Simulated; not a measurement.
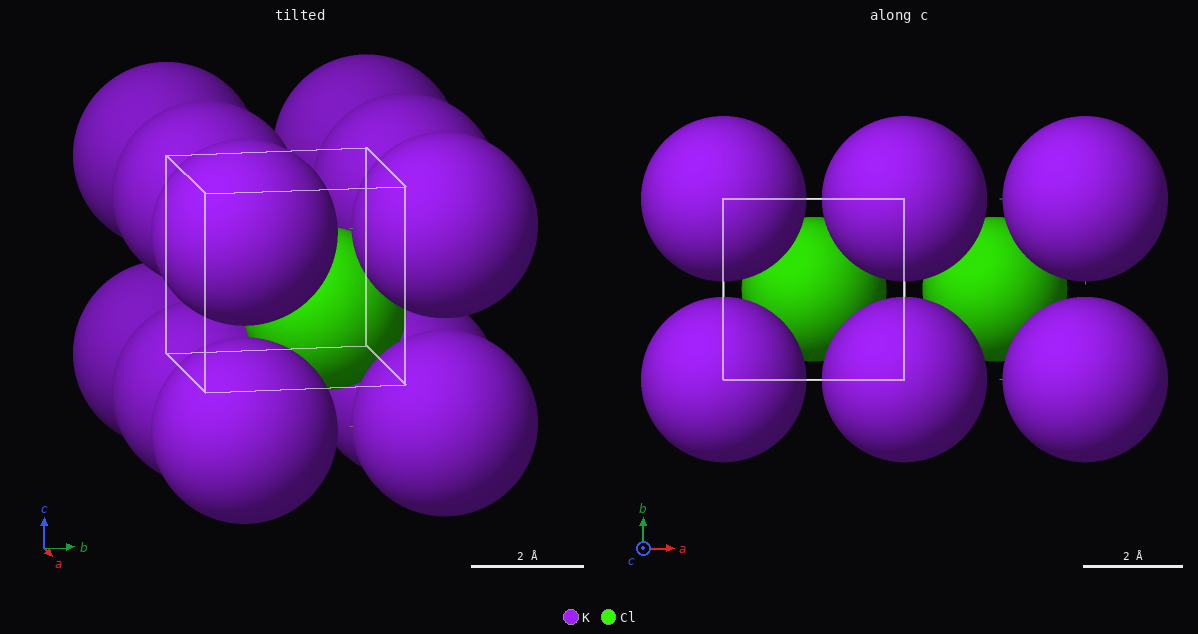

Structure drawing (space-filling), viewed slightly off an axis and along the c axis. Shown are 2×1×1 repeats of the unit cell, one of them outlined in solid lines.

In words:

- The material is KCl.
- Strictly the space group is P4/mmm (No. 123, within 0.01 Å). It is a distorted form of a primitive cubic structure, space group Pm-3m (No. 221) within 0.25 Å: caesium chloride (CsCl, B2) type.
- The cell comprises 1 formula unit: 1 K, 1 Cl.
- The neighbours of K are eight Cl in a cubic arrangement at about 3.2 Å. Around each Cl lie eight K in a cubic arrangement at about 3.2 Å.

It goes back to a structure as deposited in the Crystallography Open Database. The cell was then strained or its atoms displaced on purpose. It was run through an electronic-structure code as a DFT input.

Run time: the run behind this (2 atoms in its input) took 1.8 s (wall time) on one thread of Intel Xeon 6975P-C (Granite Rapids), with a peak memory of 0.38 GiB. The host was shared, so the time is rough. The program was a development build.
